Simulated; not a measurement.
# Calculations on AlCu$_{3}$

**1. Scan**

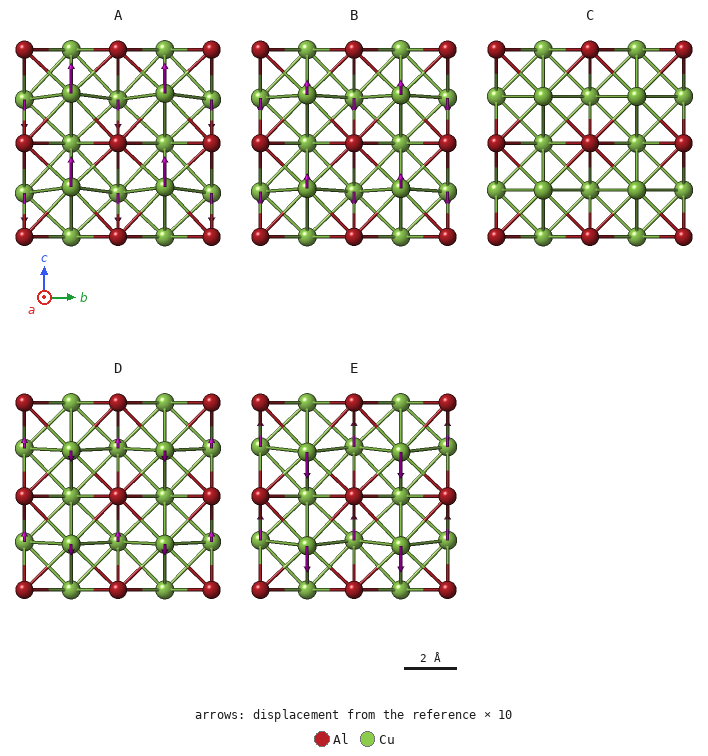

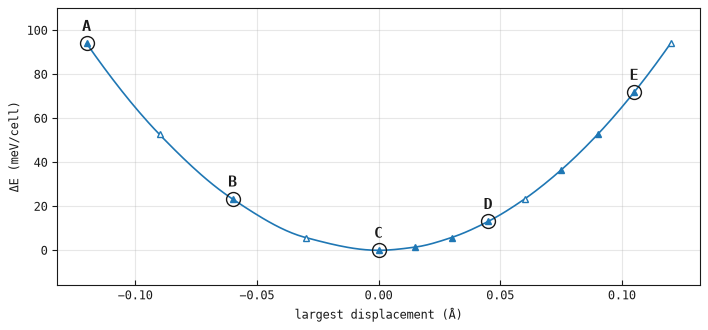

A scan of solid AlCu₃ (Pm-3m): a normal mode at the zone centre (one arbitrary combination within a set of 3 degenerate modes) is frozen in with the cell fixed, the amplitude being the largest displacement of an atom. The lettered frames are marked on the plot. Hollow markers are points alike by symmetry, not computed again. A ball-and-stick model of the cell of the calculation, repeated 2 × 2 × 2 with one cell outlined, seen along the a axis. Purple arrows: displacements from the reference.

Level of theory: DFT r2SCAN, scalar-relativistic, plane waves, PAW. (plane-wave cutoff 500 eV; k-point mesh 14 × 14 × 14; occupations gaussian; smearing width 0.15 eV; no spin polarisation). Energies (free energies at the smearing named) are counted from the relaxed crystal.

Q: Describe the profile.

A: The harmonic wavenumber of the mode is 166 cm⁻¹, a stable vibration. Of the computed points the lowest is at the amplitude 0.00 Å, 0.0 meV/cell. The end points stand at 94.0 meV/cell (−0.12 Å) and 94.0 meV/cell (0.12 Å). The well is symmetric. At the highest point the shortest interatomic distance is 2.49 Å, against 2.58 Å in the reference.

**2. Scan**

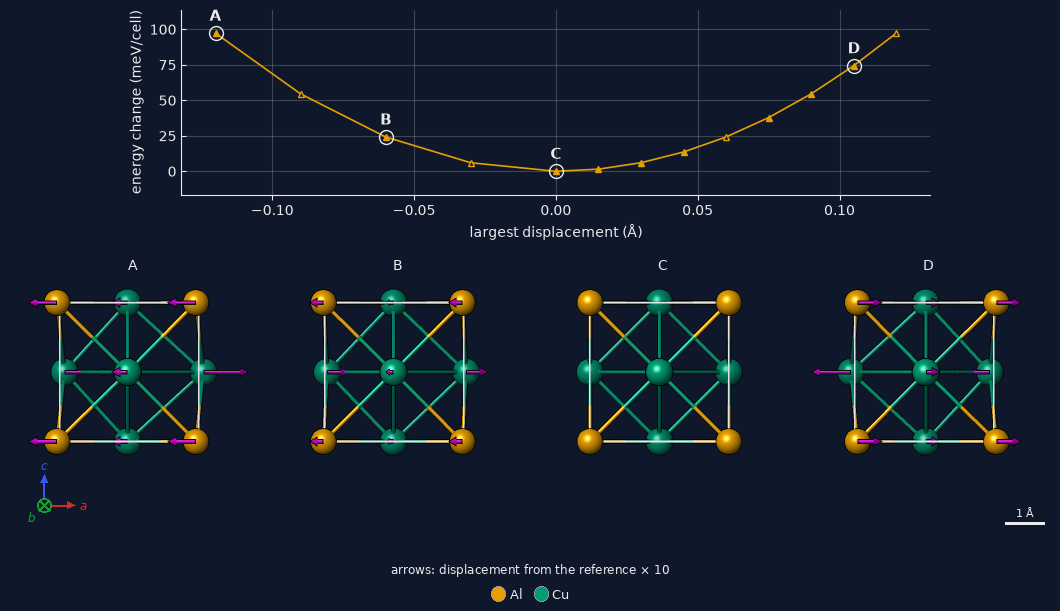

Energy scan for crystalline AlCu3 (Pm-3m), in which a normal mode at the zone centre (one arbitrary combination within a set of 3 degenerate modes) is frozen in with the cell fixed, the amplitude being the largest displacement of an atom. The lettered frames are marked on the plot. Hollow markers are points alike by symmetry, not computed again. Style: ball-and-stick. Shown: the cell of the calculation, along the b axis. Purple arrows: displacements from the reference.

Method: DFT r2SCAN, scalar-relativistic, plane waves, PAW. (plane-wave cutoff 500 eV; k-point mesh 14 × 14 × 14; occupations gaussian; smearing width 0.15 eV; no spin polarisation). Energies (free energies at the smearing named) are counted from the relaxed crystal.

Q: What does the scan show?

A: The harmonic wavenumber of the mode is 200 cm⁻¹, a stable vibration. Of the computed points the lowest is at the amplitude 0.00 Å, 0.0 meV/cell. The end points stand at 97.2 meV/cell (−0.12 Å) and 97.2 meV/cell (0.12 Å). The well is symmetric. At the highest point the shortest interatomic distance is 2.46 Å, against 2.58 Å in the reference.

**3. Softest mode**

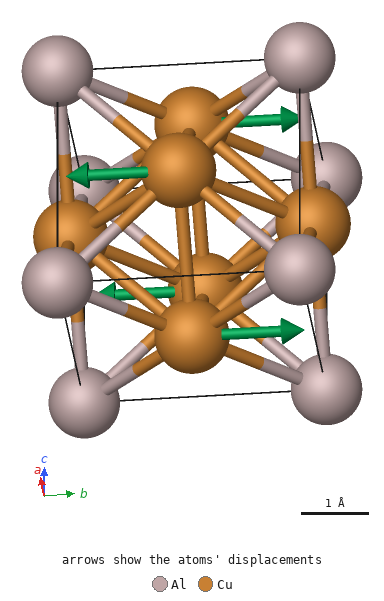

The lowest optical mode of a crystal of AlCu3, space group Pm-3m (No. 221), at the zone centre. Displacements are drawn as green arrows; their common scale and sign are arbitrary. The picture is a ball-and-stick view of the cell of the calculation, seen from a free direction.

Level of theory: DFT r2SCAN, scalar-relativistic, plane waves, PAW. Set-up: plane-wave cutoff 500 eV; k-point mesh 14 × 14 × 14; occupations gaussian; smearing width 0.15 eV; no spin polarisation.

### Is the structure stable against all modes at this point?

Yes: this softest mode has a real frequency, and so have all others here. That speaks for this wave vector alone: the rest of the zone isn't judged here. This is the T₂u mode (triply degenerate; one member of the set is drawn) at 166 cm⁻¹, the lowest optical level, silent by symmetry (neither infrared- nor Raman-active). The Al atoms stay at rest; atoms of one kind move against one another, with no net shift of their sublattice.

Wall time of the runs, where recorded: r2SCAN single point (17 runs, 4 atoms), 26 to 57 s each on 1 to 2 threads; r2SCAN phonon run, 2.4 min on 2 threads. They ran on Arm Neoverse V2 or virtual AMD Turin (Zen 5). Launch command of the longest: `dft run input.yaml --threads 2 --pin off --max-ram 5120MiB --backend cpu --events-out ev --progress --plain --runs-dir out`. Each time covers all that its run computed. The hosts were shared, so the times are rough. The program was a development build.
